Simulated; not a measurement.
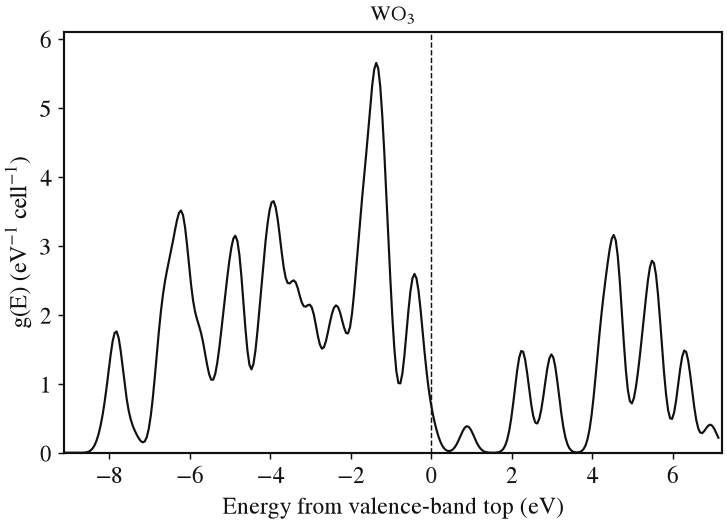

Density of states. Energies are counted from the top of the valence band. The curve is built from the levels of the k mesh with Gaussians 0.4 eV wide, which also blur the band edges.

System: WO3, space group Pm-3m (No. 221), 4 atoms in the cell, hydrostatic strain −4.8%.

```
W O
1.0
     3.61268    0.00000    0.00000
     0.00000    3.61268    0.00000
     0.00000    0.00000    3.61268
W O
1 3
Direct
  0.00000 0.00000 0.00000
  0.00000 0.00000 0.50000
  0.00000 0.50000 0.00000
  0.50000 0.00000 0.00000
```

Method: DFT, PBE, plane waves, PAW, no spin polarisation, 6×6×6 k mesh, 420 eV cutoff.

> Is there a gap at the Fermi level, and how wide?

There is a gap; over the k points computed it is 0.85 eV (indirect; the smallest direct gap is 1.84 eV).

> How wide is the upper valence band?

The upper group of valence states starts about 8.1 eV under the valence-band top, with a gap beneath it; it holds about 18 electrons a cell.

> Where is the tallest peak of the filled states in the window?

Within the window shown, the tallest peak of the filled states lies 1.4 eV under the valence-band top, at about 5.7 states per eV and cell.

The cell is at 59 GPa in this functional. Spin-orbit coupling is left out, which matters for W.

Run time: the PBE single point behind this (4 atoms in its input) took 0.98 s (wall time) on 4 threads of Arm Neoverse N1. Launch command: `dft run input.yaml --threads 4 --pin off --max-ram 3686MiB --backend cpu --events-out ev --progress --plain --runs-dir out`. The host was shared with other jobs. The program was a development build.
